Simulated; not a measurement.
**LaSi$_{2}$Ru$_{3}$: density, localisation and related maps**

Input

```
crystal:
  lattice:
    - [5.6528313448, 1.0e-10, 0.0]
    - [-2.8264156724, 4.8954955479, 0.0]
    - [0.0, 0.0, 7.272498097]
  atoms:
    - { symbol: La, position: [0.0, 0.0, 0.0] }
    - { symbol: La, position: [0.0, 0.0, 0.5] }
    - { symbol: Si, position: [0.3333333333, 0.6666666667, -3.124e-06] }
    - { symbol: Si, position: [0.6666666667, 0.3333333333, 0.499996876] }
    - { symbol: Si, position: [0.6666666667, 0.3333333333, 3.124e-06] }
    - { symbol: Si, position: [0.3333333333, 0.6666666667, 0.500003124] }
    - { symbol: Ru, position: [0.4796214326, 0.9999986457, 0.25] }
    - { symbol: Ru, position: [0.479622787, 0.4796214326, 0.75] }
    - { symbol: Ru, position: [1.3543e-06, 0.479622787, 0.25] }
    - { symbol: Ru, position: [0.5203785674, 1.3543e-06, 0.75] }
    - { symbol: Ru, position: [0.520377213, 0.5203785674, 0.25] }
    - { symbol: Ru, position: [0.9999986457, 0.520377213, 0.75] }
basis:
  ecutwfc: 420
  ecutrho_ratio: 4
kpoints:
  mp_grid: { grid: [6, 6, 4] }
  band_path:
    path:
      - [[0.0, 0.0, 0.0], [0.5, 0.0, 0.0], [0.33333333, 0.33333333, 0.0], [0.0, 0.0, 0.0], [0.0, 0.0, 0.5], [0.5, 0.0, 0.5], [0.33333333, 0.33333333, 0.5], [0.0, 0.0, 0.5]]
      - [[0.5, 0.0, 0.5], [0.5, 0.0, 0.0]]
      - [[0.33333333, 0.33333333, 0.5], [0.33333333, 0.33333333, 0.0]]
    npoints: 10
hamiltonian:
  xc: pbe
scf:
  occupations: { method: gaussian, width: 0.05 }
  n_extra_bands: 47
output:
  forces: true
  stress: true
  eigenvalues: true
  populations: true
  hubbard: { sites: [{ species: La, l: f }] }
  dos: { projected: true, de: 0.02, nscf_kmesh: { grid: [9, 9, 6] } }
  bader: false
  write_density: true
  write_potential: true
  elf: true
  volumetric_format: npy
```

Command:

```sh
dft run input.yaml --threads 4 --pin off --max-ram 8192MiB --backend cpu --events-out ev --progress --plain --runs-dir out
```

Below, planes, directions and counts refer to the conventional cell (a = 5.65 Å, b = 5.65 Å, c = 7.27 Å, α = 90.00°, β = 90.00°, γ = 120.00°).

Space group P6₃/mcm; started from the LaSi2Ru3 prototype; computed without spin polarisation.

Level of theory: DFT PBE, scalar-relativistic, plane waves, PAW.

In a PAW calculation such maps are meaningful between the atoms, not at the nuclei.

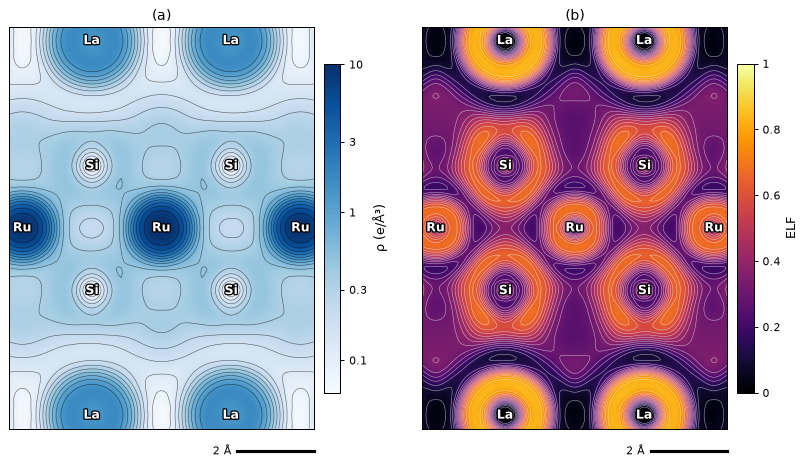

Figure 1. (a) valence electron density; (b) electron localisation function on the (110) plane of the conventional cell.

Q: What does the map show?

A:
- Atoms in the plane: La, Si and Ru.
- Si–Ru (2.45 Å): the density is about 0.5 e/Å³ at the midpoint; the ELF peaks at about 0.65 in the valence shell of Si, 0.9 Å from its nucleus, and is about 0.40 at the midpoint.
- La–Si (3.26 Å): the density is about 0.14 e/Å³ at the midpoint; the ELF peaks at about 0.55 in the valence shell of Si, 0.9 Å from its nucleus, and drops to about 0.10 between the two atoms: no localised pair shows between them.
- Between the atoms the lowest density in this plane is 0.07 e/Å³.
- The features right at La and Ru lie inside the PAW spheres, where the map follows smoothed inner orbitals and isn't to be read closely.

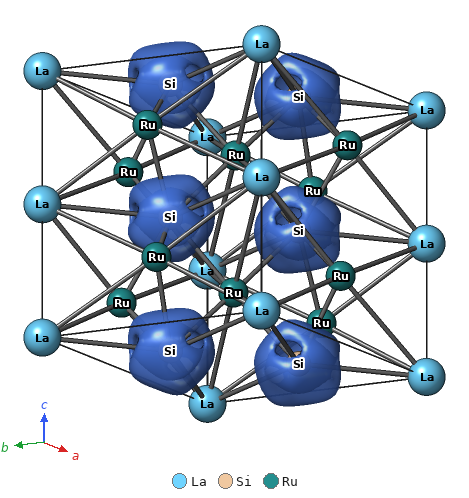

Figure 2. Isosurface of the electron localisation function at 0.6 (blue), seen at an oblique angle. Only the valence region is drawn (cores and ρ < 0.01 e/Å³ removed). Sticks mark near contacts.

Q: Describe the localisation domains.

A: The surface consists of four regions wrapped around Si (the valence shell of each), counted in one cell of 12 atoms. Any copies at cell faces, edges or corners count once.

Q: Does the calculation make it a metal, or give it a gap?

A: It has no gap at the Fermi level in this calculation.

The PBE single point behind this (12 atoms in its input) took 56 s (wall time) on 4 threads of AMD EPYC 7R43 (Zen 3), with a peak memory of 1.6 GiB. The host was shared, and the program was a development build.
